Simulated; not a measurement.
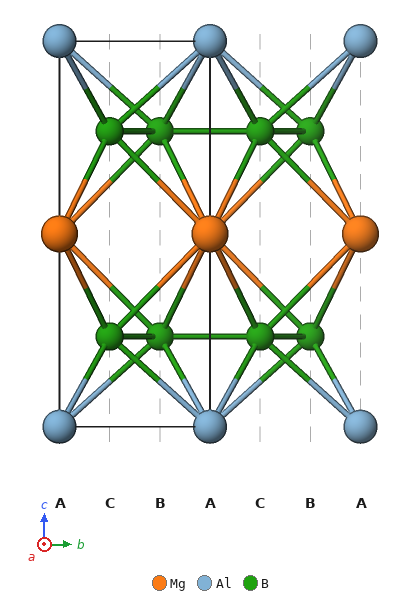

Projection along an edge of the hexagonal mesh, stacking direction c upwards. The dashed lines mark the three columns A (0, 0), B (1/3, 2/3) and C (2/3, 1/3). The sequence starts with the first layer at or above the cell's origin.

The compound is MgAlB4, taken as coordinates from a relaxation with DFT PBE, scalar-relativistic, plane waves, PAW.

**Give the sequence of layers in one repeat, with element and column.**

Al(A) – B(B)+B(C) – Mg(A) – B(B)+B(C) (four layers in 6.75 Å).

Cost: the PBE cell relaxation behind this (6 atoms in its input) took 81 s of wall time on one thread of Arm Neoverse N1, with a peak memory of 0.46 GiB. The host was shared, so the time is rough. The program was a development build.
